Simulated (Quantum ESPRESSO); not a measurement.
Fields calculation, with input and output: MnNi3 (part 4 of 4)

The same run, continued: MnNi3 (4 atoms in the cell); Kohn-Sham DFT of a periodic cell, vdW-DF-C09, SSSP 1.3 efficiency PBE, spin-polarised (Quantum ESPRESSO 7.5); cutoff 884.37 eV, 4×4×4 k-mesh, cold smearing of 0.1 eV, collinear spins. The structure derives from an entry of the Crystallography Open Database.

The program's output, continued
```
   -86.1601 -85.8522 -85.4591 -59.7381 -47.3388 -46.5282 -46.5128 -46.2173
   -46.1824 -46.1465 -45.9223 -45.9164 -45.8937 -28.6835 -28.6142 -28.5854
    11.8608  12.3814  13.0431  13.2134  13.3916  13.8134  14.2608  14.7138
    14.9210  15.2942  15.5052  15.8527  15.9986  16.1334  16.6049  16.8211
    17.1656  17.7233  18.1029  18.3812  18.9500  19.1269  21.1738  21.7466
    23.3296  23.9621  27.4273  28.2220  32.7606  32.9451  33.1698  34.7549
    36.7429

          k =-0.5000 0.2500 0.5000 (  2760 PWs)   bands (ev):

   -86.1614 -85.8506 -85.4593 -59.7383 -47.3416 -46.5288 -46.5074 -46.2237
   -46.1874 -46.1466 -45.9178 -45.9134 -45.8928 -28.6875 -28.6120 -28.5852
    12.3027  12.6436  12.9260  13.0503  13.7876  13.8485  14.5025  14.9316
    15.0854  15.4327  15.5917  15.9156  15.9403  16.2239  16.5416  16.8313
    16.9918  17.8719  17.9766  18.4793  18.6021  19.0341  19.7934  19.9273
    24.3456  24.9214  25.0976  25.6887  34.6227  34.8381  35.0743  35.8869
    38.4182

          k =-0.5000 0.5000 0.2500 (  2760 PWs)   bands (ev):

   -86.1599 -85.8522 -85.4593 -59.7382 -47.3392 -46.5282 -46.5155 -46.2167
   -46.1847 -46.1466 -45.9205 -45.9143 -45.8938 -28.6871 -28.6125 -28.5845
    12.2436  12.6681  13.0566  13.0806  13.5061  13.8849  14.6792  14.8687
    14.9170  15.5504  15.6473  15.8008  15.9411  16.0014  16.5619  16.8408
    16.9329  17.8186  18.0074  18.5304  18.9823  19.1861  19.9787  20.0403
    24.0721  24.8221  24.8570  25.5742  34.4232  34.8650  35.3280  36.3141
    38.0709

     the Fermi energy is    16.9736 ev

!    total energy              =   -1239.90755711 Ry
     estimated scf accuracy    <          4.1E-10 Ry
     smearing contrib. (-TS)   =       0.00039672 Ry
     internal energy E=F+TS    =   -1239.90795383 Ry

     The total energy is F=E-TS. E is the sum of the following terms:
     one-electron contribution =    -733.98317668 Ry
     hartree contribution      =     407.14440123 Ry
     xc contribution           =    -132.42141625 Ry
     ewald contribution        =    -780.64776213 Ry

     total magnetization       =     5.31 Bohr mag/cell
     absolute magnetization    =     5.54 Bohr mag/cell

     convergence has been achieved in  22 iterations

     negative rho (up, down):  0.000E+00 7.584E-07

     Forces acting on atoms (cartesian axes, Ry/au):

     atom    1 type  1   force =     0.00740293    0.02980960    0.09427343
     atom    2 type  2   force =     0.00358789   -0.04727857   -0.00812696
     atom    3 type  2   force =    -0.00768904    0.32176392   -0.34944969
     atom    4 type  2   force =    -0.00330178   -0.30429495    0.26330322

     Total force =     0.632286     Total SCF correction =     0.000045

     Computing stress (Cartesian axis) and pressure

     negative rho (up, down):  0.000E+00 7.584E-07
          total   stress  (Ry/bohr**3)                   (kbar)     P=      208.89
   0.00105770   0.00001660   0.00001168          155.59        2.44        1.72
   0.00001660   0.00195117  -0.00179807            2.44      287.03     -264.51
   0.00001168  -0.00179807   0.00125120            1.72     -264.51      184.06

=------------------------------------------------------------------------------=
   JOB DONE.
=------------------------------------------------------------------------------=
```

File pp_density.out
```
This program is part of the open-source Quantum ESPRESSO suite
     for quantum simulation of materials; please cite
         "P. Giannozzi et al., J. Phys.:Condens. Matter 21 395502 (2009);
         "P. Giannozzi et al., J. Phys.:Condens. Matter 29 465901 (2017);
         "P. Giannozzi et al., J. Chem. Phys. 152 154105 (2020);
          URL
     in publications or presentations arising from this work. More details at

     ./tmp/pwscf.save/

     IMPORTANT: XC functional enforced from input :
     Exchange-correlation= VDW-DF-C09
                           (   1   4  16   0   1   0   0)
     Any further DFT definition will be discarded
     Please, verify this is what you really want

     G-vector sticks info
     --------------------
     sticks:   dense  smooth     PW     G-vecs:    dense   smooth      PW
     Sum        2869     949    293               115313    22119    3743

     Using Slab Decomposition

     Check: negative core charge=   -0.000011

     negative rho (up, down):  0.000E+00 7.584E-07

     %%%%%%%%%%%%%%%%%%%%%%%%%%%%%%%%%%%%%%%%%%%%%%%%%%%%%%%%%%%%%%%%%%%%%%%%
     %                                                                      %
     % You are using vdW-DF, which was implemented by the Thonhauser group. %
     % Please cite the following two papers that made this development      %
     % possible and the two reviews that describe the various versions:     %
     %                                                                      %
     %   T. Thonhauser et al., PRL 115, 136402 (2015).                      %
     %   T. Thonhauser et al., PRB 76, 125112 (2007).                       %
     %   K. Berland et al., Rep. Prog. Phys. 78, 066501 (2015).             %
     %   D.C. Langreth et al., J. Phys.: Condens. Matter 21, 084203 (2009). %
     %                                                                      %
     % If you are calculating stress with vdW-DF, please also cite:         %
     %                                                                      %
     %   R. Sabatini et al., J. Phys.: Condens. Matter 24, 424209 (2012).   %
     %   C.M. Frostenson et al., Electr. Struct. 4, 014001 (2022).          %
     %                                                                      %
     %%%%%%%%%%%%%%%%%%%%%%%%%%%%%%%%%%%%%%%%%%%%%%%%%%%%%%%%%%%%%%%%%%%%%%%%

     %%%%%%%%%%%%%%%%%%%%%%%%%%%%%%%%%%%%%%%%%%%%%%%%%%%%%%%%%%%%%%%%%%%%%%%%
     %                                                                      %
     %  vdW-DF NEWS:                                                        %
     %                                                                      %
     %  * vdW-DF3 is now available. DOI: 10.1021/acs.jctc.0c00471           %
     %    use with input_dft = 'vdW-DF3-opt1' or 'vdW-DF3-opt2'             %
     %                                                                      %
     %  * Unscreened and range-separated hybrid vdW-DF-cx functionals       %
     %    DOI: 10.1063/1.4986522 and 10.1088/1361-648X/ac2ad2               %
     %    use with input_dft = 'vdW-DF-cx0'    and 'vdW-DF-ahcx'            %
     %  * Unscreened and range-separated hybrid vdW-DF2-b86r functionals    %
     %    DOI: 10.1063/1.4986522 and DOI: 10.1103/PhysRevX.12.041003        %
     %    use with input_dft = 'vdW-DF2-br0' and 'vdW-DF2-ahbr'             %
     %                                                                      %
     %%%%%%%%%%%%%%%%%%%%%%%%%%%%%%%%%%%%%%%%%%%%%%%%%%%%%%%%%%%%%%%%%%%%%%%%

     Calling punch_plot, plot_num =   0
     Writing data to file  density.dat
     Reading data from file  density.dat

     Writing data to be plotted to file density.cube
     Plot Type: 3D                     Output format: Gaussian cube

=------------------------------------------------------------------------------=
   JOB DONE.
=------------------------------------------------------------------------------=
```

File pp_potential.out
```
This program is part of the open-source Quantum ESPRESSO suite
     for quantum simulation of materials; please cite
         "P. Giannozzi et al., J. Phys.:Condens. Matter 21 395502 (2009);
         "P. Giannozzi et al., J. Phys.:Condens. Matter 29 465901 (2017);
         "P. Giannozzi et al., J. Chem. Phys. 152 154105 (2020);
          URL
     in publications or presentations arising from this work. More details at

     ./tmp/pwscf.save/

     IMPORTANT: XC functional enforced from input :
     Exchange-correlation= VDW-DF-C09
                           (   1   4  16   0   1   0   0)
     Any further DFT definition will be discarded
     Please, verify this is what you really want

     G-vector sticks info
     --------------------
     sticks:   dense  smooth     PW     G-vecs:    dense   smooth      PW
     Sum        2869     949    293               115313    22119    3743

     Using Slab Decomposition

     Check: negative core charge=   -0.000011

     negative rho (up, down):  0.000E+00 7.584E-07

     %%%%%%%%%%%%%%%%%%%%%%%%%%%%%%%%%%%%%%%%%%%%%%%%%%%%%%%%%%%%%%%%%%%%%%%%
     %                                                                      %
     % You are using vdW-DF, which was implemented by the Thonhauser group. %
     % Please cite the following two papers that made this development      %
     % possible and the two reviews that describe the various versions:     %
     %                                                                      %
     %   T. Thonhauser et al., PRL 115, 136402 (2015).                      %
     %   T. Thonhauser et al., PRB 76, 125112 (2007).                       %
     %   K. Berland et al., Rep. Prog. Phys. 78, 066501 (2015).             %
     %   D.C. Langreth et al., J. Phys.: Condens. Matter 21, 084203 (2009). %
     %                                                                      %
     % If you are calculating stress with vdW-DF, please also cite:         %
     %                                                                      %
     %   R. Sabatini et al., J. Phys.: Condens. Matter 24, 424209 (2012).   %
     %   C.M. Frostenson et al., Electr. Struct. 4, 014001 (2022).          %
     %                                                                      %
     %%%%%%%%%%%%%%%%%%%%%%%%%%%%%%%%%%%%%%%%%%%%%%%%%%%%%%%%%%%%%%%%%%%%%%%%

     %%%%%%%%%%%%%%%%%%%%%%%%%%%%%%%%%%%%%%%%%%%%%%%%%%%%%%%%%%%%%%%%%%%%%%%%
     %                                                                      %
     %  vdW-DF NEWS:                                                        %
     %                                                                      %
     %  * vdW-DF3 is now available. DOI: 10.1021/acs.jctc.0c00471           %
     %    use with input_dft = 'vdW-DF3-opt1' or 'vdW-DF3-opt2'             %
     %                                                                      %
     %  * Unscreened and range-separated hybrid vdW-DF-cx functionals       %
     %    DOI: 10.1063/1.4986522 and 10.1088/1361-648X/ac2ad2               %
     %    use with input_dft = 'vdW-DF-cx0'    and 'vdW-DF-ahcx'            %
     %  * Unscreened and range-separated hybrid vdW-DF2-b86r functionals    %
     %    DOI: 10.1063/1.4986522 and DOI: 10.1103/PhysRevX.12.041003        %
     %    use with input_dft = 'vdW-DF2-br0' and 'vdW-DF2-ahbr'             %
     %                                                                      %
     %%%%%%%%%%%%%%%%%%%%%%%%%%%%%%%%%%%%%%%%%%%%%%%%%%%%%%%%%%%%%%%%%%%%%%%%

     Calling punch_plot, plot_num =  11
     Writing data to file  potential.dat
     Reading data from file  potential.dat

     Writing data to be plotted to file potential.cube
     Plot Type: 3D                     Output format: Gaussian cube

=------------------------------------------------------------------------------=
   JOB DONE.
=------------------------------------------------------------------------------=
```

File pp_spin.out
```
This program is part of the open-source Quantum ESPRESSO suite
     for quantum simulation of materials; please cite
         "P. Giannozzi et al., J. Phys.:Condens. Matter 21 395502 (2009);
         "P. Giannozzi et al., J. Phys.:Condens. Matter 29 465901 (2017);
         "P. Giannozzi et al., J. Chem. Phys. 152 154105 (2020);
          URL
     in publications or presentations arising from this work. More details at

     ./tmp/pwscf.save/

     IMPORTANT: XC functional enforced from input :
     Exchange-correlation= VDW-DF-C09
                           (   1   4  16   0   1   0   0)
     Any further DFT definition will be discarded
     Please, verify this is what you really want

     G-vector sticks info
     --------------------
     sticks:   dense  smooth     PW     G-vecs:    dense   smooth      PW
     Sum        2869     949    293               115313    22119    3743

     Using Slab Decomposition

     Check: negative core charge=   -0.000011

     negative rho (up, down):  0.000E+00 7.584E-07

     %%%%%%%%%%%%%%%%%%%%%%%%%%%%%%%%%%%%%%%%%%%%%%%%%%%%%%%%%%%%%%%%%%%%%%%%
     %                                                                      %
     % You are using vdW-DF, which was implemented by the Thonhauser group. %
     % Please cite the following two papers that made this development      %
     % possible and the two reviews that describe the various versions:     %
     %                                                                      %
     %   T. Thonhauser et al., PRL 115, 136402 (2015).                      %
     %   T. Thonhauser et al., PRB 76, 125112 (2007).                       %
     %   K. Berland et al., Rep. Prog. Phys. 78, 066501 (2015).             %
     %   D.C. Langreth et al., J. Phys.: Condens. Matter 21, 084203 (2009). %
     %                                                                      %
     % If you are calculating stress with vdW-DF, please also cite:         %
     %                                                                      %
     %   R. Sabatini et al., J. Phys.: Condens. Matter 24, 424209 (2012).   %
     %   C.M. Frostenson et al., Electr. Struct. 4, 014001 (2022).          %
     %                                                                      %
     %%%%%%%%%%%%%%%%%%%%%%%%%%%%%%%%%%%%%%%%%%%%%%%%%%%%%%%%%%%%%%%%%%%%%%%%

     %%%%%%%%%%%%%%%%%%%%%%%%%%%%%%%%%%%%%%%%%%%%%%%%%%%%%%%%%%%%%%%%%%%%%%%%
     %                                                                      %
     %  vdW-DF NEWS:                                                        %
     %                                                                      %
     %  * vdW-DF3 is now available. DOI: 10.1021/acs.jctc.0c00471           %
     %    use with input_dft = 'vdW-DF3-opt1' or 'vdW-DF3-opt2'             %
     %                                                                      %
     %  * Unscreened and range-separated hybrid vdW-DF-cx functionals       %
     %    DOI: 10.1063/1.4986522 and 10.1088/1361-648X/ac2ad2               %
     %    use with input_dft = 'vdW-DF-cx0'    and 'vdW-DF-ahcx'            %
     %  * Unscreened and range-separated hybrid vdW-DF2-b86r functionals    %
     %    DOI: 10.1063/1.4986522 and DOI: 10.1103/PhysRevX.12.041003        %
     %    use with input_dft = 'vdW-DF2-br0' and 'vdW-DF2-ahbr'             %
     %                                                                      %
     %%%%%%%%%%%%%%%%%%%%%%%%%%%%%%%%%%%%%%%%%%%%%%%%%%%%%%%%%%%%%%%%%%%%%%%%

     Calling punch_plot, plot_num =   6
     Writing data to file  spin.dat
     Reading data from file  spin.dat

     Writing data to be plotted to file spin.cube
     Plot Type: 3D                     Output format: Gaussian cube

=------------------------------------------------------------------------------=
   JOB DONE.
=------------------------------------------------------------------------------=
```

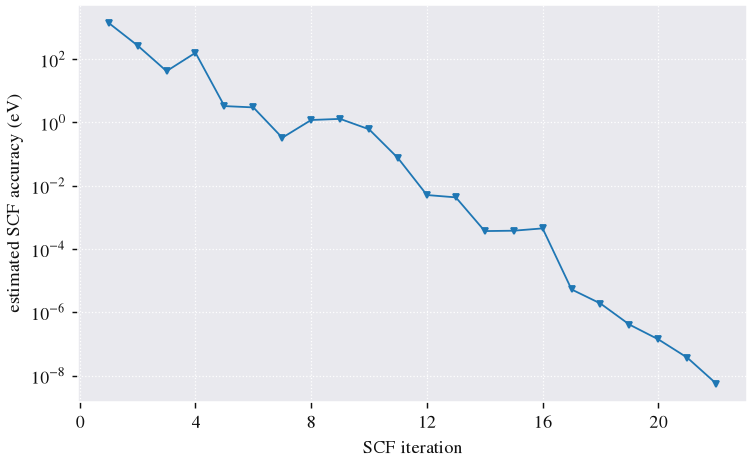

*Convergence of the self-consistent field: estimated SCF accuracy against the iteration.*

The field takes 22 iterations in all.

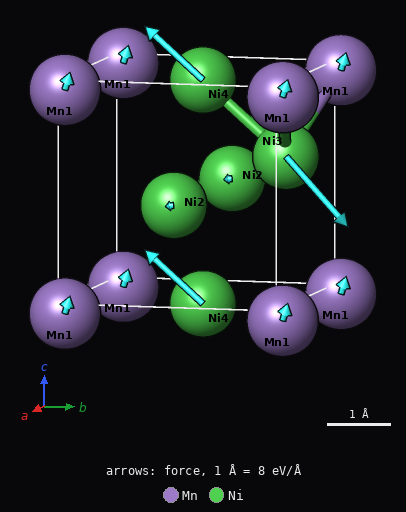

*Forces on the atoms as teal arrows (ball-and-stick view of the cell of the calculation, seen slightly off an axis; atoms are numbered from 1 in the order of the input).*

The largest act on Ni3 (12.21 eV/Å); Ni4 (10.35 eV/Å). The geometry is not a stationary point of this energy.

The run was set up as follows.

Input file
```
&CONTROL
  calculation = 'scf'
  prefix = 'pwscf'
  outdir = './tmp'
  pseudo_dir = './pseudo'
  tprnfor = .true.
  tstress = .true.
  disk_io = 'low'
/
&SYSTEM
  ibrav = 0
  nat = 4
  ntyp = 2
  ecutwfc = 65
  ecutrho = 780
  nbnd = 49
  input_dft = 'vdw-df-c09'
  occupations = 'smearing'
  smearing = 'mv'
  degauss = 0.00734986
  nspin = 2
  starting_magnetization(1) = 0.2667
  starting_magnetization(2) = 0.0556
/
&ELECTRONS
  conv_thr = 8d-10
  electron_maxstep = 120
  mixing_beta = 0.3
  startingwfc = 'atomic'
  mixing_mode = 'local-TF'
/
ATOMIC_SPECIES
Mn    54.9380 mn_pbe_v1.5.uspp.F.UPF
Ni    58.6934 ni_pbe_v1.4.uspp.F.UPF
CELL_PARAMETERS angstrom
   3.5930000000    0.0000000000    0.0000000000
   0.0000000000    3.5930000000    0.0000000000
   0.0000000000    0.0000000000    3.5930000000
ATOMIC_POSITIONS crystal
Mn     0.9988261600    0.0295215300    0.9569842500
Ni     0.9988261600    0.5295215300    0.4569842500
Ni     0.5035215300    0.9114354100    0.6290472600
Ni     0.4988261600    0.5295215300    0.9569842500
K_POINTS automatic
4 4 4 0 0 0
```

File pp_density.in
```
&INPUTPP
  prefix = 'pwscf'
  outdir = './tmp'
  filplot = 'density.dat'
  plot_num = 0
/
&PLOT
  nfile = 1
  filepp(1) = 'density.dat'
  iflag = 3
  output_format = 6
  fileout = 'density.cube'
/
```

File pp_potential.in
```
&INPUTPP
  prefix = 'pwscf'
  outdir = './tmp'
  filplot = 'potential.dat'
  plot_num = 11
/
&PLOT
  nfile = 1
  filepp(1) = 'potential.dat'
  iflag = 3
  output_format = 6
  fileout = 'potential.cube'
/
```

File pp_spin.in
```
&INPUTPP
  prefix = 'pwscf'
  outdir = './tmp'
  filplot = 'spin.dat'
  plot_num = 6
/
&PLOT
  nfile = 1
  filepp(1) = 'spin.dat'
  iflag = 3
  output_format = 6
  fileout = 'spin.cube'
/
```

Run as:
```bash
OMP_NUM_THREADS=1 pw.x -in pw.in > pw.out
OMP_NUM_THREADS=1 pp.x -in pp_density.in > pp_density.out
OMP_NUM_THREADS=1 pp.x -in pp_potential.in > pp_potential.out
OMP_NUM_THREADS=1 pp.x -in pp_spin.in > pp_spin.out
```

Key numbers

| quantity | value |
| --- | --- |
| outcome | converged |
| space group (tolerance 0.01 Å) | P1 (1) |
| electrons treated | 69 |
| free energy | −16869.8017 eV |
| Fermi energy | 16.974 eV |
| gap on the k-point mesh | none (metallic) |
| net moment of the cell | 5.31 μB |
| integrated absolute moment | 5.54 μB |
| pressure | 20.89 GPa |
| largest force (length of the vector) | 12.215 eV/Å |
| hardware | 1 thread of Intel Xeon @ 2.50GHz (Skylake/Cascade Lake), 16 GiB of memory available, shared host |
| wall time | 13 min |
| peak memory | 0.61 GiB |

Remarks

Settings noted for this run: startingwfc set to atomic; mixing_mode set to local-TF. Further notes kept with the run: potentials made for another functional. Notes on the run: negative rho. Points of doubt noted for this run: coarse mesh; potentials made for another functional.
